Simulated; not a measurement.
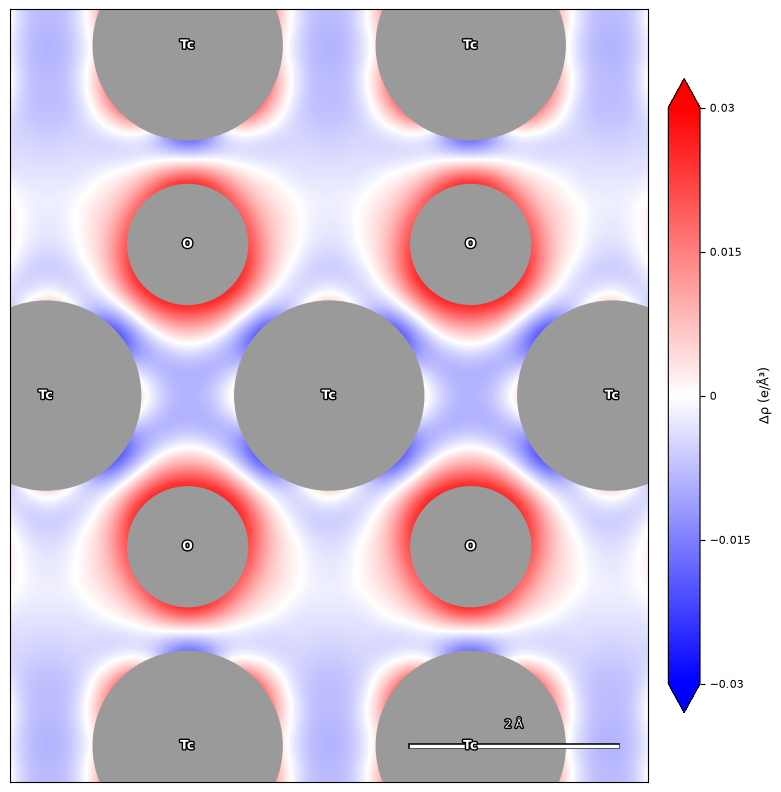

TcO₂: difference of two self-consistent densities at the same geometry, ρ(r2SCAN) − ρ(PBE), on the (110) plane of the conventional cell. Grey discs cover the cores, where the PAW densities can't be compared. Cores are masked to 0.9 Å (Tc) and 0.6 Å (O).

Space group P4_2/mnm. The cell comes from a database of computed structures, not from a measurement.

Both runs: unnamed code, scalar-relativistic, plane waves and PAW, same cutoff, k-points and PAW files (made with PBE).

> What differs between the two levels of theory?

Against PBE, and outside the masked cores, the largest gain lies at the edge of the masked core of O, and the largest loss lies at the edge of the masked core of Tc.
- Bader charges are Tc +1.94 and O −0.97 e with PBE and Tc +2.03 and O −1.01 e with r2SCAN.
- At this volume the pressure is 6 GPa with PBE and 1 GPa with r2SCAN.

Cost: of two timed runs behind this (inputs of 6 atoms), the shorter took 54 s of wall time and the longer 56 s, on 2 threads of Intel Xeon at 2.5 GHz (Skylake/Cascade Lake). The hosts were shared, so the times are rough. The program was a development build.
